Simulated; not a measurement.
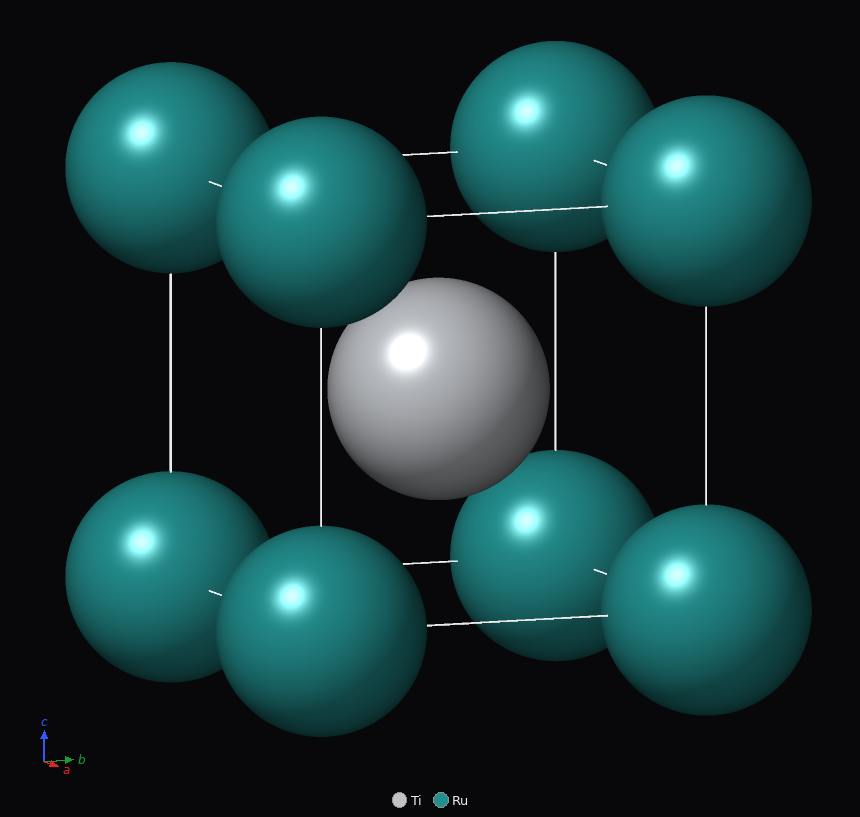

View slightly off an axis, drawn as a spheres-only model. The edges of the conventional unit cell are marked.

TiRu, caesium chloride (CsCl, B2) type, space group Pm-3m (No. 221), a = 3.081 Å, b = 3.081 Å, c = 3.081 Å, α = 90.00°, β = 90.00°, γ = 90.00°. It derives from a structure as deposited in the Crystallography Open Database. Earlier steps of the study, as a rule a relaxation of our own, may have changed the cell and positions, so they can lie some per cent off the listed ones. It went into a calculation with the program.

This one geometry was computed with an electronic-structure code (DFT, plane waves, PAW) at three levels of theory: PBEsol, r2SCAN and PBE.

Q: Which level gives the highest pressure at this volume, and what does that say about its equilibrium volume?

A: Highest: PBE (0.0 GPa), which points to the largest equilibrium volume. Lowest, with the smallest volume: PBEsol (-7.5 GPa). Levels within 0.5 GPa of each other can't be told apart.

Q: How does the band gap change with the level of theory?

A: All levels give a metal.

Q: Collect the results in a table.

A:
| level | cutoff (eV) | k-mesh of the run's cell | gap (eV) | pressure (GPa) |
| --- | --- | --- | --- | --- |
| PBEsol | 420 | 18×18×18 | metal | -7.5 |
| r2SCAN | 500 | 18×18×18 | metal | -3.3 |
| PBE | 420 | 18×18×18 | metal | 0.0 |

Gaps are taken on the k-mesh, the band path or extra points of each run.

Wall times with 2 atoms in the input: PBE single point, 35 s; PBEsol single point, 37 s; r2SCAN single point, 46 s. They ran on one thread of AMD EPYC (Zen 3). Launch command: `dft run input.yaml --threads 1 --pin off --max-ram 2560MiB --backend cpu --events-out ev --progress --plain --runs-dir out`. Each time covers all that its run computed. The hosts were shared, so the times are rough. The program was a development build.
